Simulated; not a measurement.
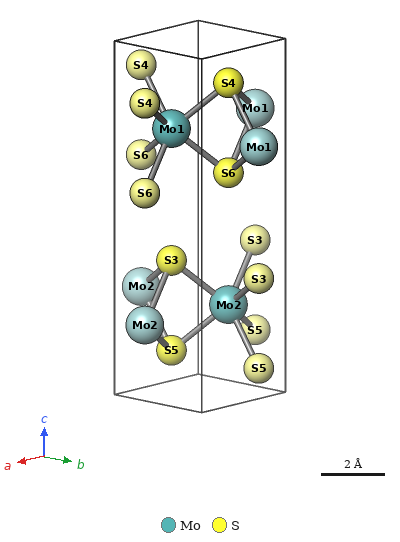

**Figure 1.** The input geometry of the first run (ball-and-stick view of the cell of the calculation, seen at an oblique angle; neighbours outside the cell are drawn fainter; atoms are numbered from 1 in the order of the input). Near neighbours in the crystal (not all of them lie inside the picture): Mo has 6 S at 2.41 Å; S has 3 Mo at 2.41 Å.

**MoS$_{2}$: a changed input and its effect**

System: MoS$_{2}$ (6 atoms in the cell).
Method of the first run: Kohn-Sham DFT of a periodic cell, PBE with D4, built-in PAW, no spin polarisation.

The structure derives from an entry of the Crystallography Open Database. Text and figures count atoms from 1; the logs count them from 0 in places.

## Input file, the first run
```yaml
crystal:
  lattice:
    - [3.169, 0.0, 0.0]
    - [-1.5845, 2.7444345046, 0.0]
    - [0.0, 0.0, 12.324]
  atoms:
    - { symbol: Mo, position: [0.6666666667, 0.3333333333, 0.75] }
    - { symbol: Mo, position: [0.3333333333, 0.6666666667, 0.25] }
    - { symbol: S, position: [0.6666666667, 0.3333333333, 0.377] }
    - { symbol: S, position: [0.3333333333, 0.6666666667, 0.877] }
    - { symbol: S, position: [0.6666666667, 0.3333333333, 0.123] }
    - { symbol: S, position: [0.3333333333, 0.6666666667, 0.623] }
hamiltonian:
  xc: pbe
  pseudopotentials: { kind: paw }
  dispersion: d4
kpoints:
  mp_grid: { grid: [10, 10, 3] }
scf:
  occupations: { method: fermi_dirac, width: 0.05 }
output:
  forces: true
  stress: true
  eigenvalues: true
```

Command:
```bash
dft run input.yaml --threads 2 --pin off --max-ram 5120MiB --backend cpu --events-out ev --progress --plain --runs-dir out
```

Hardware: 2 threads of Arm Neoverse V1, 24 GiB of memory available, shared host.

## Output, shortened to warnings, some set-up lines, iterations and results (the first run)
```
Basis set: ecut = 420 eV, 2081 PW (Γ), exchange–correlation on 48×48×180 points (8 copies of the dense FFT grid, shifted against one another)
Symmetry: 24 space group operations
k-points: 28 of 300
Initial density: superposition of atomic densities (neutral atoms: chi_scale 0, normalization atom), corrected by the library's trained network
[...]
SCF iter   1: F=—  HF=-13528.075762 eV  |F-HF|=—  |Δ(HF+E_count)|=         —  Δρ=5.48e-3  dr2=7.53e-3  ethr=1.77e-3  ⟨swp⟩=6.5  Hψ=3858  notcnv=0
SCF iter   2: F=—  HF=-13528.084236 eV  |F-HF|=—  |Δ(HF+E_count)|=   8.47e-3  Δρ=3.13e-3  dr2=2.37e-3  ethr=1.45e-5  ⟨swp⟩=2.0  Hψ=1623  notcnv=0
SCF iter   3: F=—  HF=-13528.088994 eV  |F-HF|=—  |Δ(HF+E_count)|=   4.76e-3  Δρ=5.24e-4  dr2=6.92e-4  ethr=4.56e-6  ⟨swp⟩=2.0  Hψ=1351  notcnv=0
SCF iter   4: F=—  HF=-13528.088924 eV  |F-HF|=—  |Δ(HF+E_count)|=   6.98e-5  Δρ=1.15e-4  dr2=1.03e-5  ethr=1.33e-6  ⟨swp⟩=2.2  Hψ=1142  notcnv=0
SCF iter   5: F=—  HF=-13528.089070 eV  |F-HF|=—  |Δ(HF+E_count)|=   1.45e-4  Δρ=4.33e-5  dr2=1.58e-6  ethr=1.99e-8  ⟨swp⟩=2.0  Hψ=1248  notcnv=0
SCF iter   6: F=-13528.089071 eV  HF=-13528.089071 eV  |F-HF|=1.55e-8  |Δ(HF+E_count)|=   1.58e-6  Δρ=8.34e-6  dr2=9.38e-8  ethr=1.92e-10  ⟨swp⟩=3.7  Hψ=3877  notcnv=0
SCF 1 converged in 6 iterations: F = -13528.089071 eV  dr2 = 9.38e-8
SCF converged after 6 iterations
Free energy (F): -13528.089071 eV
Harris-Foulkes:  -13528.089071 eV  (|F-HF|=1.55e-8)
Internal energy: -13528.089069 eV  (E = F + TS)
E sigma→0 (E₀):  -13528.089070 eV
Entropy (-TS):   -0.000002 eV (-0.000 meV/atom)
Fermi energy:    11.308842 eV
--- Per-component energies (eV) ---
  E_band       = -312.454170
  E_kinetic    = 1312.076306
  E_local      = -3923.160394  (includes V_loc(G=0)·N_el)
  E_nonlocal   = 398.372826
  E_hartree    = 1508.573644
  E_xc         = -757.134714
  E_vxc        = -810.201629  (∫ρ·V_xc dr)
  E_paw        = -8803.052572  (= ΣΔE_a)
  E_vpaw       = -306.676778  (= ΣTr[D̂ρ^β])
  E_aug_tail   = 0.000083  (compensation charges beyond the density's cutoff)
  E_ewald      = -3261.216446
  E_disp       = -2.547802  (pairwise vdW)
  E_smearing   = -0.000002  (= −TS)
  E_closure    = -0.000000  (closes the sum)
  Σ components = -13528.089071   (vs F -13528.089071, Δ=0.00e0)
--- Forces (eV/Å), atoms counted from 1 ---
  atom   1  Mo     0.00000000     0.00000000     0.00000000
  atom   2  Mo    -0.00000000    -0.00000000     0.00000000
  atom   3  S     -0.00000000    -0.00000000    -0.07680600
  atom   4  S      0.00000000     0.00000000    -0.07680600
  atom   5  S     -0.00000000    -0.00000000     0.07680600
  atom   6  S      0.00000000     0.00000000     0.07680600
  max |Σ_I F_I| component: 1.39e-17 eV/Å
--- Stress (GPa, compression-positive) ---
       -1.679672       0.000000       0.000000
        0.000000      -1.679672      -0.000000
        0.000000      -0.000000      -1.398313
  P = ⅓ Tr σ = -1.5859 GPa (-15.859 kbar)
```

The input of the second run differs as follows (lines with − go, lines with + come):
```diff
-  dispersion: d4
+basis:
+  ecutwfc: "500 eV"
```

How does the second run compare with the first run?

The total energies belong to different models, so their difference says nothing on which is more stable or more accurate. The pressure goes from −1.59 to 1.98 GPa. The number of SCF iterations is the same. The plane waves at Γ go from 2081 to 2739.

## Output, shortened to warnings, some set-up lines, iterations and results (the second run)
```
Basis set: ecut = 500 eV, 2739 PW (Γ), exchange–correlation on 48×48×180 points (8 copies of the dense FFT grid, shifted against one another)
Symmetry: 24 space group operations
k-points: 28 of 300
Initial density: superposition of atomic densities (neutral atoms: chi_scale 0, normalization atom), corrected by the library's trained network
[...]
SCF iter   1: F=—  HF=-13525.530356 eV  |F-HF|=—  |Δ(HF+E_count)|=         —  Δρ=5.51e-3  dr2=7.53e-3  ethr=1.77e-3  ⟨swp⟩=6.6  Hψ=3886  notcnv=0
SCF iter   2: F=—  HF=-13525.539081 eV  |F-HF|=—  |Δ(HF+E_count)|=   8.73e-3  Δρ=3.14e-3  dr2=2.37e-3  ethr=1.45e-5  ⟨swp⟩=2.0  Hψ=1633  notcnv=0
SCF iter   3: F=—  HF=-13525.543917 eV  |F-HF|=—  |Δ(HF+E_count)|=   4.84e-3  Δρ=5.34e-4  dr2=7.22e-4  ethr=4.56e-6  ⟨swp⟩=2.0  Hψ=1351  notcnv=0
SCF iter   4: F=—  HF=-13525.543845 eV  |F-HF|=—  |Δ(HF+E_count)|=   7.23e-5  Δρ=1.18e-4  dr2=1.08e-5  ethr=1.39e-6  ⟨swp⟩=2.2  Hψ=1151  notcnv=0
SCF iter   5: F=—  HF=-13525.544016 eV  |F-HF|=—  |Δ(HF+E_count)|=   1.72e-4  Δρ=4.37e-5  dr2=1.58e-6  ethr=2.07e-8  ⟨swp⟩=2.0  Hψ=1252  notcnv=0
SCF iter   6: F=-13525.544018 eV  HF=-13525.544018 eV  |F-HF|=1.35e-8  |Δ(HF+E_count)|=   1.61e-6  Δρ=8.37e-6  dr2=9.70e-8  ethr=1.92e-10  ⟨swp⟩=3.9  Hψ=3912  notcnv=0
SCF 1 converged in 6 iterations: F = -13525.544018 eV  dr2 = 9.70e-8
SCF converged after 6 iterations
Free energy (F): -13525.544018 eV
Harris-Foulkes:  -13525.544018 eV  (|F-HF|=1.35e-8)
Internal energy: -13525.544016 eV  (E = F + TS)
E sigma→0 (E₀):  -13525.544017 eV
Entropy (-TS):   -0.000002 eV (-0.000 meV/atom)
Fermi energy:    11.308809 eV
--- Per-component energies (eV) ---
  E_band       = -312.470381
  E_kinetic    = 1312.082777
  E_local      = -3923.153422  (includes V_loc(G=0)·N_el)
  E_nonlocal   = 398.369679
  E_hartree    = 1508.564452
  E_xc         = -757.137080
  E_vxc        = -810.205933  (∫ρ·V_xc dr)
  E_paw        = -8803.053992  (= ΣΔE_a)
  E_vpaw       = -306.680331  (= ΣTr[D̂ρ^β])
  E_aug_tail   = 0.000017  (compensation charges beyond the density's cutoff)
  E_ewald      = -3261.216446
  E_smearing   = -0.000002  (= −TS)
  E_closure    = 0.000000  (closes the sum)
  Σ components = -13525.544018   (vs F -13525.544018, Δ=0.00e0)
--- Forces (eV/Å), atoms counted from 1 ---
  atom   1  Mo    -0.00000000     0.00000000     0.00000000
  atom   2  Mo     0.00000000    -0.00000000     0.00000000
  atom   3  S      0.00000000    -0.00000000    -0.06584069
  atom   4  S     -0.00000000     0.00000000    -0.06584069
  atom   5  S      0.00000000    -0.00000000     0.06584069
  atom   6  S      0.00000000     0.00000000     0.06584069
  max |Σ_I F_I| component: 1.39e-17 eV/Å
--- Stress (GPa, compression-positive) ---
        1.845609       0.000000       0.000000
        0.000000       1.845609      -0.000000
        0.000000      -0.000000       2.258568
  P = ⅓ Tr σ = 1.9833 GPa (19.833 kbar)
```

## The two runs side by side

| quantity | the first run | the second run |
| --- | --- | --- |
| outcome | converged | converged |
| free energy per atom (eV) | −2254.6815 | −2254.2573 |
| gap on the mesh (eV) | 0.93 | 0.93 |
| pressure (GPa) | −1.59 | 1.98 |
| largest force (eV/Å) | 0.077 | 0.066 |
| SCF iterations | 6 | 6 |
| irreducible k-points | 28 | 28 |
| plane waves at Γ | 2081 | 2739 |
| wall time (shared host) | 2.7 s | 3.3 s |
